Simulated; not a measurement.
System: Si.

Input

```
crystal:
  lattice:
    - [4.7132352766, 2.7211876557, 1.8839989006]
    - [-4.7132352766, 2.7211876557, 1.8839989006]
    - [0.0, -5.4423753114, 1.8839989006]
  atoms:
    - { symbol: Si, position: [0.01710242, 0.71491061, 0.5187605] }
    - { symbol: Si, position: [0.98289758, 0.28508939, 0.4812395] }
    - { symbol: Si, position: [0.71284515, 0.71284515, 0.71284515] }
    - { symbol: Si, position: [0.28508939, 0.4812395, 0.98289758] }
    - { symbol: Si, position: [0.4812395, 0.98289758, 0.28508939] }
    - { symbol: Si, position: [0.71491061, 0.5187605, 0.01710242] }
    - { symbol: Si, position: [0.28715485, 0.28715485, 0.28715485] }
    - { symbol: Si, position: [0.5187605, 0.01710242, 0.71491061] }
basis:
  ecutwfc: 420
kpoints:
  mp_grid: { grid: [9, 9, 9] }
hamiltonian:
  xc: lda
  pseudopotentials: { kind: paw, paw: { folder: soft_1 } }
scf:
  occupations: { method: gaussian, width: 0.1 }
output:
  forces: true
  stress: true
  eigenvalues: true
  write_density: true
  write_potential: true
  elf: true
  volumetric_format: npy
relax:
  adjacent_minimum: "off"
  f_tol: 0.005
  max_steps: 80
  cell: { stress_tol: 0.05 }
```

Run with:

```sh
dft run input.yaml --threads 4 --pin off --max-ram 8192MiB --backend cpu --events-out ev --progress --plain --runs-dir out
```

Below, planes, directions and counts refer to the conventional cell (a = 9.32 Å, b = 9.32 Å, c = 5.58 Å, α = 90.00°, β = 90.00°, γ = 120.00°).

The fields are those of the relaxed geometry.

Space group R-3; a structure from a database of computed crystals, not necessarily the ambient phase; PAW files of the earlier set (soft_1).

The calculation used DFT LDA, scalar-relativistic, plane waves, PAW.

> What will maps of the valence pseudo-density and electron localisation function show?

Si–Si (2.35 Å): ρ is about 0.55 e/Å³ halfway; the ELF peaks at about 0.95 between the atoms.

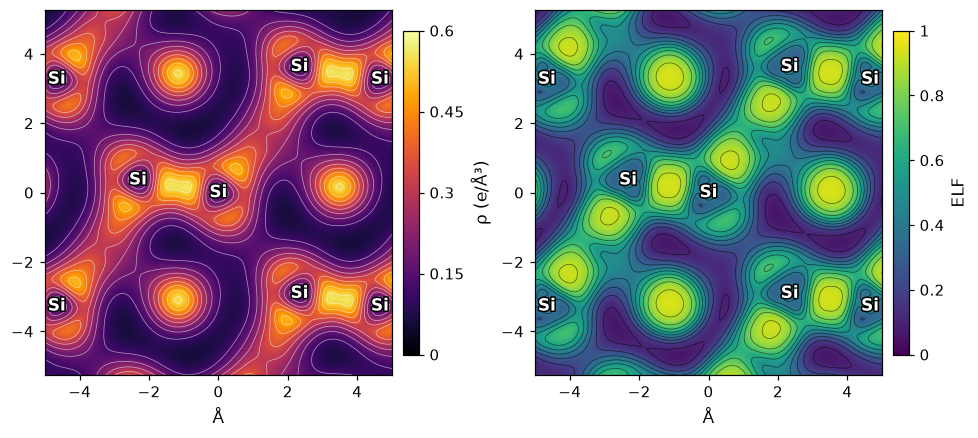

Computed valence pseudo-density and electron localisation function on the (011̄) plane of the conventional cell, in this order. Atoms just off the plane (Si, 0.9 Å away) can leave unmarked features too.

In a PAW calculation such maps are meaningful between the atoms, not at the nuclei.

Cost: the LDA cell relaxation behind this (8 atoms in its input) took 30 s of wall time on 4 threads of Arm Neoverse V2, with a peak memory of 0.65 GiB. The host was shared with other jobs. The program was a development build.
